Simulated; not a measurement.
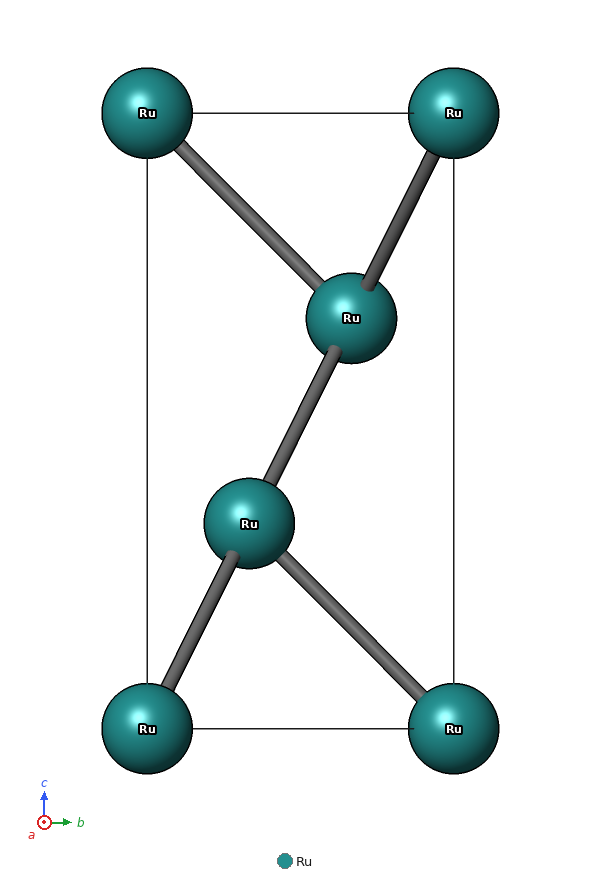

An orthographic ball-and-stick view of the structure, along the a axis. One conventional unit cell is outlined, and atoms on its boundary appear in each equivalent place.

The box has a = 3.04 Å, b = 3.04 Å, c = 5.28 Å, α = 90.00°, β = 90.00°, γ = 120.00°.

Treated as bonds: Ru–Ru up to 2.78 Å (cut-off distances).

The composition is Ru.

What kind of lattice is this?

Rhombohedral (trigonal R) lattice; the crystal system is trigonal.

Describe the connectivity.

The bonds build a three-dimensional framework.

Starting structure: a structure as deposited in the Crystallography Open Database. The cell was then strained or its atoms displaced on purpose. It was set up as input for a calculation with the program.

Time and hardware: the r2SCAN single point behind this was stopped at its time limit after 14 s of wall time on one thread (processor not recorded). The program was a development build.
